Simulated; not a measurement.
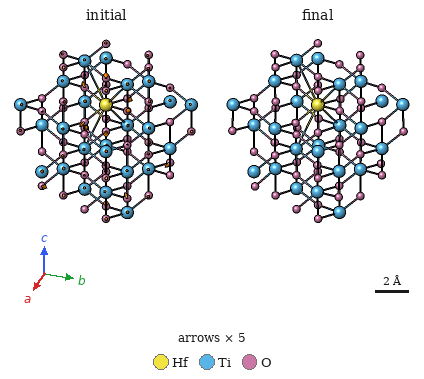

The structure of a defect cell of composition HfTi$_{9}$O$_{20}$ before (left) and after (right) a relaxation, at one scale. The orange arrows give the displacements, 5 times their true length.

Style: ball-and-stick. Shown: the atoms within 5.8 Å of the atom that moves most (axes of the conventional cell (2 times the calculation's cell)), from a free direction. Lengths and directions refer to the drawn axes.

All numbers below come from DFT PBEsol, scalar-relativistic, plane waves, PAW. (plane-wave cutoff 420 eV; k-point mesh 2 × 2 × 2; occupations gaussian; smearing width 0.02 eV; mesh shifted by (0.5, 0.5, 0.5); no spin polarisation; atoms relaxed in a fixed cell; force threshold 0.03 eV/Å; at most 40 steps)

**What changed between the two?**

The largest moves, 0.10 Å, are those of O atoms. Largest moves by element: O 0.10 Å, Ti 0.04 Å. Hf stays in place. The lattice vectors keep their values. Some distances before and after: Hf–O 1.983 → 2.086 Å, Hf–O 1.928 → 2.010 Å, Ti–Ti 3.043 → 2.995 Å, Hf–Ti 3.043 → 3.083 Å. Among the angles between lasting bonds that change: Ti–O–Ti 155.6° → 160.1°, Ti–O–Ti 102.2° → 105.0°, Hf–O–Ti 155.6° → 152.9°. The energy falls by 0.766 eV per cell of the calculation in 5 accepted moves (6 points after the start). The largest force component goes from 3 to 0.0056 eV/Å. The line search rejected the trial step at point 5 of the run, counted from 0. Cost: 38 s on 8 threads of Arm Neoverse V1 (shared host), peak memory 1.1 GiB.

Limits of the set-up: the periodic images lie only 7.6 Å apart, so the values are limited by the cell's size.
